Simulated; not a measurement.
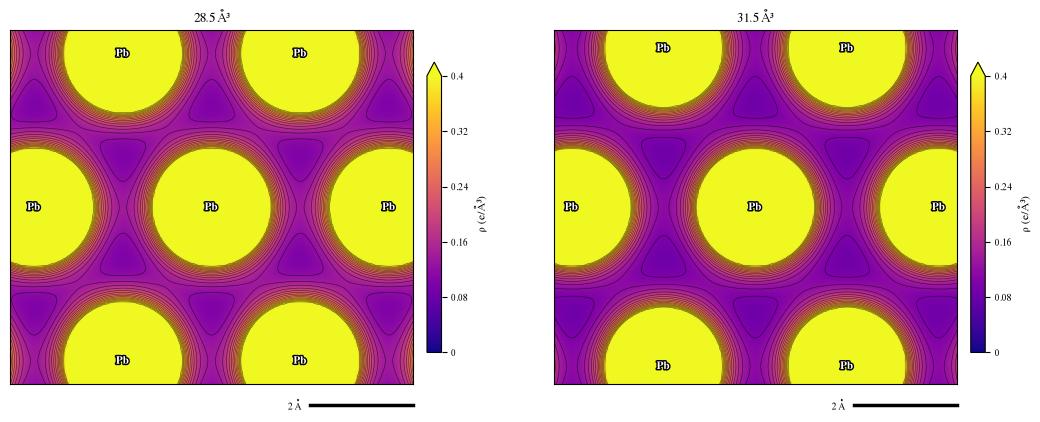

Pb. The valence electron density of cells scaled evenly to different volumes (given per atom above each panel), on the (111) plane of each (indices in the axes of the cell below), at one length scale and on one colour scale.

Computed with Kohn-Sham DFT of a periodic cell, LC-wPBE, built-in PAW.

Core electrons are frozen (PAW), and the valence fields are smoothed inside the atomic spheres.

The largest cell:

```xyz
1
Lattice="0.0000 2.5076 2.5076 2.5076 0.0000 2.5076 2.5076 2.5076 0.0000" Properties=species:S:1:pos:R:3 pbc="T T T"
Pb    0.0000    0.0000    0.0000
```

| volume (Å³/atom) | Pb–Pb contact in the plane (Å) | ρ at its midpoint (e/Å³) | pressure (GPa) | 
| --- | --- | --- | --- |
| 28.50 | 3.429 | 0.138 | 0.9 | 
| 29.72 | 3.477 | ? | ? | 
| 31.54 | 3.546 | 0.116 | −4.3 | 

Estimate the missing row, and compare with the calculation.

Over the known rows ln ρ falls by 1.48 per Å of Pb–Pb distance (the line through the two), which gives 0.129 e/Å³ at 3.477 Å; the calculation gives 0.128 e/Å³. For the pressure, a straight line in volume between the neighbouring rows gives −1.2 GPa; the calculation gives −1.5, lower because pressure rises ever faster on compression.

Run times: 3 timed runs behind this (LC-wPBE single point) took 10 to 11 s of wall time each, on 2 threads of Arm Neoverse V1. Launch command: `dft run input.yaml --threads 2 --pin off --max-ram 5632MiB --backend cpu --events-out ev --progress --plain --runs-dir out`. The hosts were shared, so the times are rough. The program was a development build.
